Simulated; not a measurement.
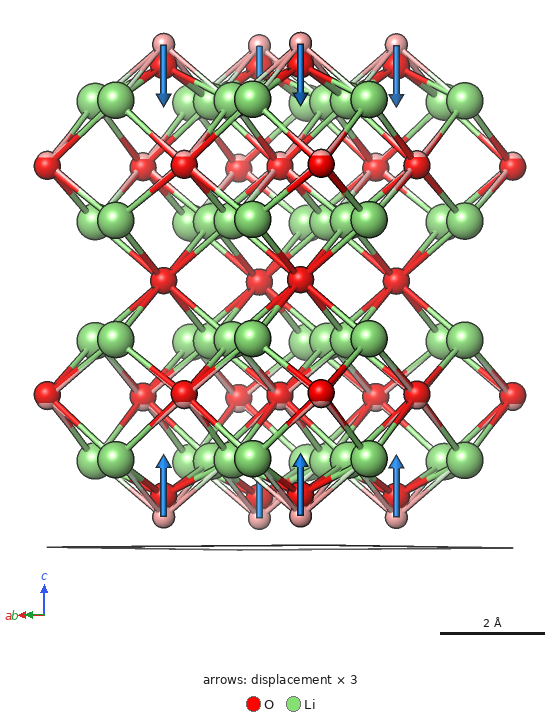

A (1 0 0) slab of Li2O as cut from the relaxed bulk, drawn pale, and a changed version of it, drawn solid. The blue arrows show how the atoms are displaced, magnified 3 times. Style: ball-and-stick. Shown: the 2 × 2 repeat of the cell, outlined in the plane, without the vacuum, from a free direction.

These are results of DFT PBEsol, scalar-relativistic, plane waves, PAW, not measurements. Settings: plane-wave cutoff 420 eV; occupations gaussian; no spin polarisation. The k-mesh is chosen for each cell (8×8×8, 8×8×1). Smearing widths differ between the runs.

What was done to the structure, and with what result?

Answer. The atoms of the slab are relaxed at the bulk's in-plane cell. The slab isn't stoichiometric; relaxing it gains 0.645 J/m². The top spacing, between the O and Li2 planes, goes from 1.14 to 0.69 Å (−40.1 %), the bottom one (O to Li2) from 1.14 to 0.69 Å (−40.1 %). The work function of the top face goes from 9.39 to 8.20 eV. The lattice vectors keep their values. The largest moves relative to the structure's centre, 0.41 Å, are those of O atoms. Largest moves by element: O 0.41 Å, Li 0.05 Å. Near-neighbour distances before and after: Li–O 1.983 → 1.758 to 2.058 Å.

Wall time of the runs, where recorded: PBEsol single point (2 runs, 3 to 13 atoms), 0.64 to 16 s each; PBEsol relaxation (13 atoms), 1.8 min. They ran on one thread of AMD EPYC 9R45 (Zen 5), where recorded. The times give a sense of scale, and aren't a controlled comparison. Some hosts were shared, and the program was a development build.
